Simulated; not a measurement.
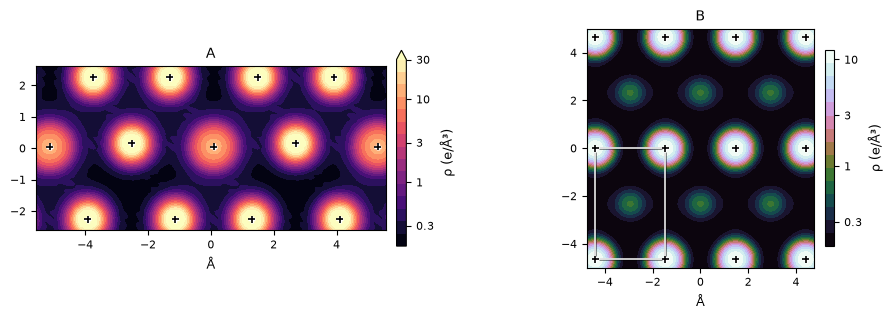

The valence charge density (pseudo) of 2 systems, each on a plane through atoms (crosses mark nuclei in the plane).

Computed with an electronic-structure code, DFT PBE, scalar-relativistic, plane waves, PAW.

System 1: Cu₃Sn, the (001) plane of the conventional cell. Space group P6₃/mmc; a point of a scan over the structure, not its minimum; a structure from a database of computed crystals, not necessarily the ambient phase; not relaxed (largest force 0.6 eV/Å); computed pressure about 13 GPa in this cell; computed without spin polarisation; PAW files of the earlier set (soft_1).

```xyz
8
Lattice="5.2239 0.0000 0.0000 -2.6120 4.5240 0.0000 0.0000 0.0000 4.5505" Properties=species:S:1:pos:R:3 pbc="T T T"
Cu   -1.3951    3.8215    3.4129
Cu    1.2168    0.7025    1.1376
Cu    2.6119    3.1190    1.1376
Cu    0.0000    1.4050    3.4129
Cu    1.3952    3.8215    3.4129
Cu    4.0071    0.7025    1.1376
Sn    0.0000    3.0160    1.1376
Sn    2.6120    1.5080    3.4129
```

System 2: Ti, the (100) plane of the conventional cell. Space group P6₃/mmc; computed without spin polarisation; PAW files of the earlier set (soft_1).

> Which map belongs to which system?

Panel A is system 1, Cu₃Sn: the plane holds Cu and Sn. Cu–Cu (2.43 Å): ρ is about 0.39 e/Å³ halfway. Panel B is system 2, Ti: the plane holds Ti. Ti–Ti (2.94 Å): ρ at the midpoint is about 0.19 e/Å³.

Wall times: PBE single point (8 atoms), 5.8 s on 4 threads of AMD EPYC 9R45 (Zen 5); PBE cell relaxation (2 atoms), 8 s on 4 threads of Arm Neoverse V2. Launch command of the longer: `dft run input.yaml --threads 4 --pin off --max-ram 12288MiB --backend cpu --events-out ev --progress --plain --runs-dir out`. The times give a sense of scale, and aren't a controlled comparison. The hosts were shared, so the times are rough. The program was a development build.
